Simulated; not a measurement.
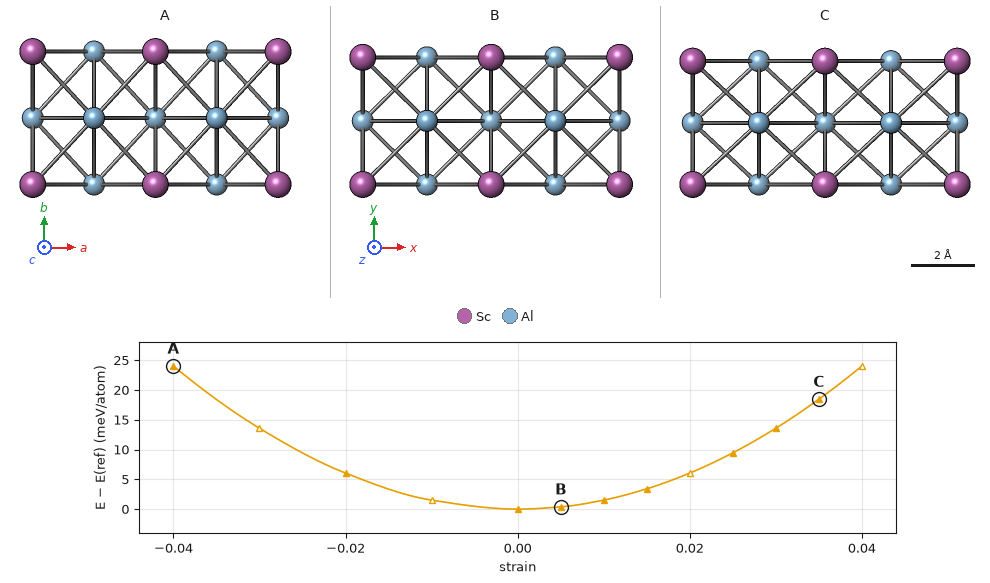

A scan of crystalline ScAl3 (Pm-3m): the cell is strained along x and oppositely along y, with the atoms kept at their fractional coordinates. x, y and z are the Cartesian axes of the input. The lettered frames are marked on the plot. Hollow markers are points alike by symmetry, not computed again. Style: ball-and-stick. Shown: the cell of the calculation, repeated 2 × 1 × 2 with one cell outlined, along the c axis.

Method: DFT PBE, scalar-relativistic, plane waves, PAW. (plane-wave cutoff 420 eV; k-point mesh 12 × 12 × 12; occupations gaussian; smearing width 0.15 eV; no spin polarisation). Energies (free energies at the smearing named) are counted from the relaxed crystal.

Describe the profile.

Answer. Of the computed points the lowest is at the strain 0.00, 0.0 meV/atom. The end points stand at 24.0 meV/atom (−0.04) and 24.0 meV/atom (0.04). The curvature at zero strain, (1/V) d²E/dε², is about 280 GPa; it is C₁₁ + C₂₂ − 2C₁₂ with clamped ions. The distortion takes the space group from Pm-3m to Pmmm. At the strain −0.04 the cell of the drawing goes a 4.105 → 3.941 Å, b 4.105 → 4.270 Å.

Time and hardware: 9 of the runs behind this (PBE single point; inputs of 4 atoms) took 4.2 to 21 s of wall time each (median 15 s), on one thread of Arm Neoverse V2. Launch command: `dft run input.yaml --threads 1 --pin off --max-ram 2560MiB --backend cpu --events-out ev --progress --plain --runs-dir out`. The hosts were shared with other jobs. The program was a development build.
